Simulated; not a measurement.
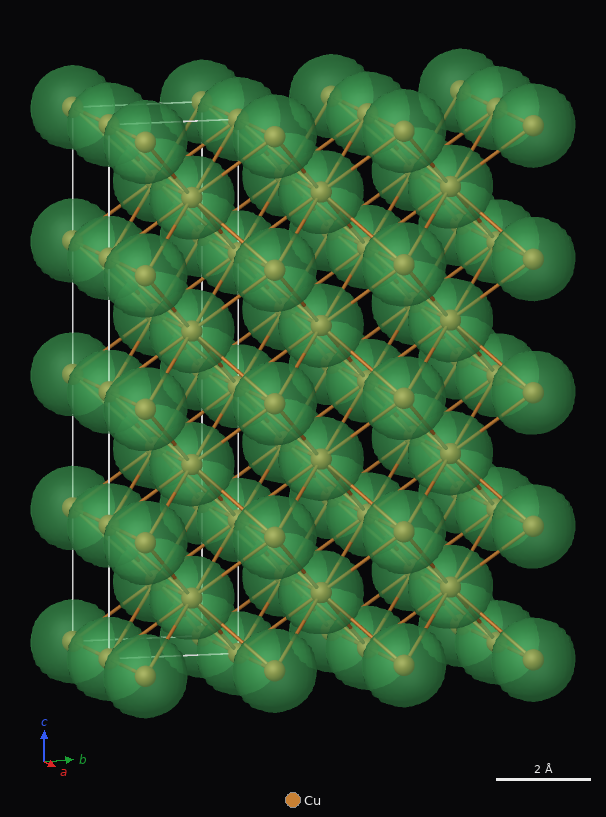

Cu. Isosurface of the valence charge density (pseudo) at 0.6 e/Å³ (green), seen slightly off an axis. Sticks mark near contacts.

Space group I4/mmm; a cell that goes back to a database of computed crystals (as listed there, or changed since), not necessarily the ambient phase; computed without spin polarisation.

The calculation used an electronic-structure code, DFT r2SCAN, scalar-relativistic, plane waves, PAW.

Core electrons are frozen (PAW), and the valence fields are smoothed inside the atomic spheres.

Question: Which contacts does the surface bridge?

Answer: At this value the density breaks into separate islands; it holds about 85 % of the electrons treated as valence (semicore included). It bridges none of the near contacts. It is pinched off along the sampled Cu–Cu (2.46 Å) and Cu–Cu (2.74 Å) contacts. On the grid the lowest density along these lines, outside the cores, is 0.3 e/Å³ (Cu–Cu, 2.46 Å) and 0.22 e/Å³ (Cu–Cu, 2.74 Å).

Question: Does the calculation give a band gap?

Answer: It is gapless in this calculation (a metal or semimetal).

Time and hardware: the r2SCAN single point behind this (8 atoms in its input) took 3.6 min (wall time) on 2 threads of Arm Neoverse V2, with a peak memory of 2.5 GiB. The host was shared, so the time is rough. The program was a development build.
